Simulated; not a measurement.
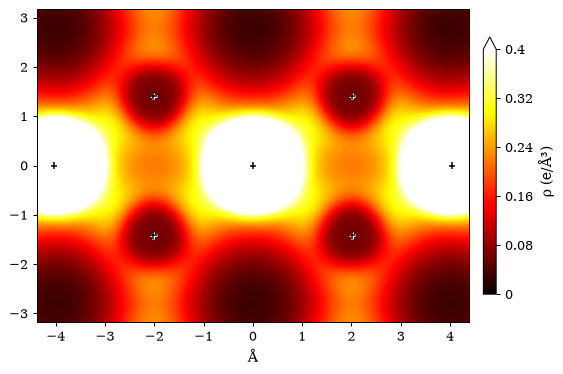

The valence charge density (pseudo) on a plane through atoms (crosses mark nuclei in the plane).

Computed with Kohn-Sham DFT of a periodic cell, PBE, built-in PAW.

Candidates:
A. MgAlB$_{4}$, a = 3.09 Å, b = 3.09 Å, c = 6.85 Å, α = 90.00°, β = 90.00°, γ = 120.00°. Space group P6/mmm; a cell that goes back to a database of computed crystals (as listed there, or changed since), not necessarily the ambient phase; computed pressure about −7 GPa in this cell.
B. Al$_{2}$Cu, a = 4.03 Å, b = 4.03 Å, c = 5.66 Å, α = 90.00°, β = 90.00°, γ = 90.00°. Space group I4/mmm; a cell that goes back to a database of computed crystals (as listed there, or changed since), not necessarily the ambient phase; computed pressure about 5 GPa in this cell.

> Which system is this?

Candidate B: Al$_{2}$Cu on the (010) plane of the conventional cell, which holds Cu and Al. Al–Cu (2.46 Å): the density is about 0.33 e/Å³ at the midpoint.

Two timed runs behind this (PBE single point; inputs of 3 to 6 atoms) needed 2 s of wall time each, on 2 threads of Arm Neoverse V1 or Arm Neoverse V2. The hosts were shared with other jobs. The program was a development build.
